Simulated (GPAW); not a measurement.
# Hf (Im-3m) in GPAW: notebook, part 2 of 2

GPAW 26.7.0.

## (4) Equation of state, PBE

Contents of run.py:

```python
import spglib
from ase import Atoms
from ase.eos import EquationOfState
from ase.io import Trajectory, read
from ase.units import GPa
from gpaw import GPAW, PW

atoms = read('Hf.cif')
cell, positions, numbers = spglib.find_primitive(
    (atoms.cell[:], atoms.get_scaled_positions(), atoms.numbers), symprec=1e-4)
atoms = Atoms(numbers, cell=cell, scaled_positions=positions, pbc=True)

traj = Trajectory('eos.traj', 'w')
volumes, energies = [], []
for x in [0.94, 0.96, 0.98, 1.0, 1.02, 1.04, 1.06]:
    a = atoms.copy()
    a.set_cell(atoms.cell * x**(1 / 3), scale_atoms=True)
    calc = GPAW(mode=PW(600),
                xc='PBE',
                kpts={'size': (10, 10, 10), 'gamma': True},
                occupations={'name': 'fermi-dirac', 'width': 0.05},
                nbands=14,
                convergence={'density': 1e-05, 'energy': 1e-05},
                maxiter=150,
                txt=f'eos-{x:.2f}.txt')
    a.calc = calc
    energies.append(a.get_potential_energy(force_consistent=True))
    volumes.append(a.get_volume())
    p = -a.get_stress()[:3].mean() / GPa
    calc.write(f'eos-{x:.2f}.gpw')
    traj.write(a)
    print(f'{x:.2f} {volumes[-1]:10.4f} A^3 {energies[-1]:14.6f} eV {p:9.3f} GPa', flush=True)

v0, e0, B = EquationOfState(volumes, energies, eos='birchmurnaghan').fit()
print(f'V0 = {v0:.4f} A^3, E0 = {e0:.6f} eV, B0 = {B / GPa:.2f} GPa')
```

Contents of Hf.cif:

```cif
data_Hf
_cell_length_a 3.61000000
_cell_length_b 3.61000000
_cell_length_c 3.61000000
_cell_angle_alpha 90.00000000
_cell_angle_beta 90.00000000
_cell_angle_gamma 90.00000000
_space_group_name_H-M_alt 'Im-3m'
_space_group_name_Hall '-I 4 2 3'
_space_group_IT_number 229
loop_
_space_group_symop_operation_xyz
'x,y,z'
'-x,-y,-z'
'-y,x,z'
'y,-x,-z'
'-x,-y,z'
'x,y,-z'
'y,-x,z'
'-y,x,-z'
'x,-y,-z'
'-x,y,z'
'-y,-x,-z'
'y,x,z'
'-x,y,-z'
'x,-y,z'
'y,x,-z'
'-y,-x,z'
'z,x,y'
'-z,-x,-y'
'z,-y,x'
'-z,y,-x'
'z,-x,-y'
'-z,x,y'
'z,y,-x'
'-z,-y,x'
'-z,x,-y'
'z,-x,y'
'-z,-y,-x'
'z,y,x'
'-z,-x,y'
'z,x,-y'
'-z,y,x'
'z,-y,-x'
'y,z,x'
'-y,-z,-x'
'x,z,-y'
'-x,-z,y'
'-y,z,-x'
'y,-z,x'
'-x,z,y'
'x,-z,-y'
'-y,-z,x'
'y,z,-x'
'-x,-z,-y'
'x,z,y'
'y,-z,-x'
'-y,z,x'
'x,-z,y'
'-x,z,-y'
'x+1/2,y+1/2,z+1/2'
'-x+1/2,-y+1/2,-z+1/2'
'-y+1/2,x+1/2,z+1/2'
'y+1/2,-x+1/2,-z+1/2'
'-x+1/2,-y+1/2,z+1/2'
'x+1/2,y+1/2,-z+1/2'
'y+1/2,-x+1/2,z+1/2'
'-y+1/2,x+1/2,-z+1/2'
'x+1/2,-y+1/2,-z+1/2'
'-x+1/2,y+1/2,z+1/2'
'-y+1/2,-x+1/2,-z+1/2'
'y+1/2,x+1/2,z+1/2'
'-x+1/2,y+1/2,-z+1/2'
'x+1/2,-y+1/2,z+1/2'
'y+1/2,x+1/2,-z+1/2'
'-y+1/2,-x+1/2,z+1/2'
'z+1/2,x+1/2,y+1/2'
'-z+1/2,-x+1/2,-y+1/2'
'z+1/2,-y+1/2,x+1/2'
'-z+1/2,y+1/2,-x+1/2'
'z+1/2,-x+1/2,-y+1/2'
'-z+1/2,x+1/2,y+1/2'
'z+1/2,y+1/2,-x+1/2'
'-z+1/2,-y+1/2,x+1/2'
'-z+1/2,x+1/2,-y+1/2'
'z+1/2,-x+1/2,y+1/2'
'-z+1/2,-y+1/2,-x+1/2'
'z+1/2,y+1/2,x+1/2'
'-z+1/2,-x+1/2,y+1/2'
'z+1/2,x+1/2,-y+1/2'
'-z+1/2,y+1/2,x+1/2'
'z+1/2,-y+1/2,-x+1/2'
'y+1/2,z+1/2,x+1/2'
'-y+1/2,-z+1/2,-x+1/2'
'x+1/2,z+1/2,-y+1/2'
'-x+1/2,-z+1/2,y+1/2'
'-y+1/2,z+1/2,-x+1/2'
'y+1/2,-z+1/2,x+1/2'
'-x+1/2,z+1/2,y+1/2'
'x+1/2,-z+1/2,-y+1/2'
'-y+1/2,-z+1/2,x+1/2'
'y+1/2,z+1/2,-x+1/2'
'-x+1/2,-z+1/2,-y+1/2'
'x+1/2,z+1/2,y+1/2'
'y+1/2,-z+1/2,-x+1/2'
'-y+1/2,z+1/2,x+1/2'
'x+1/2,-z+1/2,y+1/2'
'-x+1/2,z+1/2,-y+1/2'
loop_
_atom_site_label
_atom_site_type_symbol
_atom_site_symmetry_multiplicity
_atom_site_Wyckoff_symbol
_atom_site_fract_x
_atom_site_fract_y
_atom_site_fract_z
_atom_site_occupancy
Hf1 Hf 2 a 0.0000000000 0.0000000000 0.0000000000 1
```

Potentials or basis: GPAW PAW data sets (gpaw-data 1.2.1), pw.

The run is started by

```bash
> OMP_NUM_THREADS=1 python run.py
```

It took 67 s on 1 thread of Arm Neoverse V1, shared host; peak memory 0.23 GiB.

Results (log left out):

```
Equilibrium volume                      : 22.41 Å³/atom
Bulk modulus                            : 104 GPa
Pressure derivative of the bulk modulus : 3.7
```

Energy against volume, from the lowest point:
```csv
volume (Å³/atom),energy (meV/atom)
22.112,0.86
22.582,0.00
23.052,5.30
23.523,16.21
23.993,32.19
24.464,52.78
24.934,77.52
```

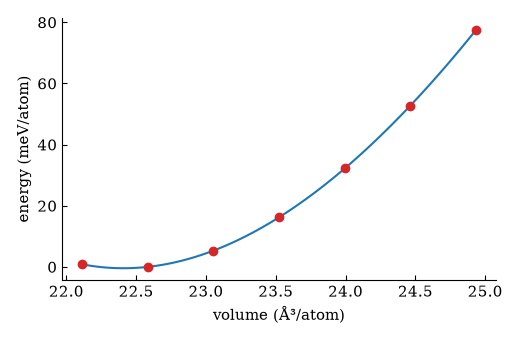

The points and the Birch-Murnaghan fit.

## (5) Band structure, PBE

Contents of run.py:

```python
from ase.dft.bandgap import bandgap
from ase.io import write
from ase.spacegroup import crystal
from ase.units import GPa
from gpaw import GPAW, PW, setup_paths

setup_paths.insert(0, '.')

# Hf 2a
atoms = crystal(['Hf'],
                basis=[[0.0, 0.0, 0.0]],
                spacegroup=229, setting=1,  # Im-3m
                cellpar=[3.61, 3.61, 3.61, 90.0, 90.0, 90.0],
                primitive_cell=True)

calc = GPAW(mode=PW(600),
            xc='PBE',
            kpts={'size': (10, 10, 10), 'gamma': True},
            occupations={'name': 'fermi-dirac', 'width': 0.05},
            nbands=14,
            convergence={'density': 1e-05, 'energy': 1e-05},
            maxiter=150,
            txt='gpaw.txt')
atoms.calc = calc
energy = atoms.get_potential_energy()
forces = atoms.get_forces()
stress = atoms.get_stress()
calc.write('gs.gpw')
write('result.traj', atoms)
print(f'Energy: {energy:.6f} eV')
print('Forces (eV/A):')
print(forces.round(4))
print('Stress (GPa):', (stress / GPa).round(3))
print('Fermi level:', round(calc.get_fermi_level(), 4), 'eV')
print(f'Gap: {bandgap(calc)[0]:.4f} eV, direct: {bandgap(calc, direct=True)[0]:.4f} eV')

path = atoms.cell.bandpath('GHNGPH,PN', npoints=60, eps=1e-4)
bs_calc = calc.fixed_density(kpts=path, symmetry='off', nbands=22,
                             convergence={'bands': 'CBM+6.0', 'eigenstates': 1e-6}, txt='bands.txt')
bs = bs_calc.band_structure()
bs.write('bs.json')
print(f'Gap on the path: {bandgap(bs_calc)[0]:.4f} eV')
```

Potentials or basis: PAW data sets generated in the run's folder for this functional, pw.

The run is started by

```bash
> gpaw-setup -f PBE Hf
> OMP_NUM_THREADS=1 python run.py
```

It took 22 s on 1 thread of Arm Neoverse V1, shared host; peak memory 0.17 GiB.

Results (log left out):

```yaml
Free_energy: -7.3251 eV
Pressure: -4.6 GPa
Band_gap_along_the_path: none (metal or under the smearing width)
```

Levels at the corners of the path, in eV from the Fermi level:
```
point  band 4  band 5  band 6  band 7  band 8  band 9
    Γ  -30.07   -6.84    1.49    1.49    1.49    4.11
    H  -30.55   -2.36   -2.36    6.39    6.39    6.39
    N  -30.07   -3.20   -0.41    0.86    3.92    4.86
    Γ  -30.07   -6.84    1.49    1.49    1.49    4.11
    P  -30.41   -0.64   -0.64   -0.64    5.00    5.00
    H  -30.55   -2.36   -2.36    6.39    6.39    6.39
    P  -30.41   -0.64   -0.64   -0.64    5.00    5.00
    N  -30.07   -3.20   -0.41    0.86    3.92    4.86
```

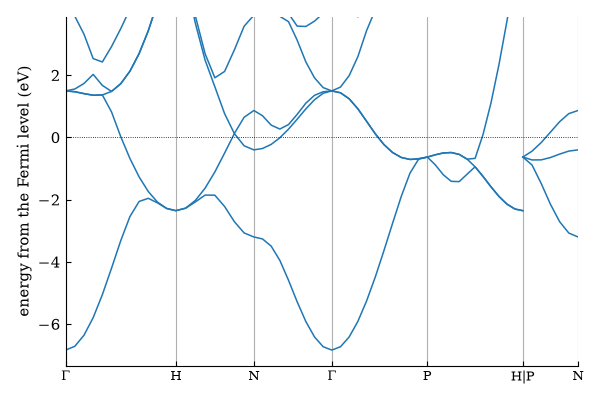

Bands along the path. Deeper bands lie below the picture.

Caveat: spin-orbit coupling is left out, which moves the levels of the heavy elements.

## (6) Overview

| task | level | potentials or basis | band path | band points | data set | pressure (GPa) |
| --- | --- | --- | --- | --- | --- | --- |
| band structure | LDA | JTH PAW 2.0, LDA, pw | GHNGPH,PN | 60 | Hf jth | -13.5 |
| equation of state | revPBE+D3(BJ) | the program's PAW data sets (release 1.2.1) made for this functional, pw | - | - | - | - |
| equation of state | PBE | GPAW PAW data sets (gpaw-data 1.2.1), pw | - | - | - | - |
| band structure | PBE | PAW data sets generated in the run's folder for this functional, pw | GHNGPH,PN | 60 | - | -4.6 |

Alike in all rows: no spin polarisation; cell as given; k mesh 10 × 10 × 10; cutoff (eV) 600; smearing fermi-dirac 0.05 eV.

Caveats: spin-orbit coupling is left out, which moves the levels of the heavy elements (some runs); the program truncates these outside data sets (some runs); the fit and the printed pressures may not fully agree, or the minimum may lie at the end of the range (some runs).

Absolute energies hang on the potentials; compare differences alone.
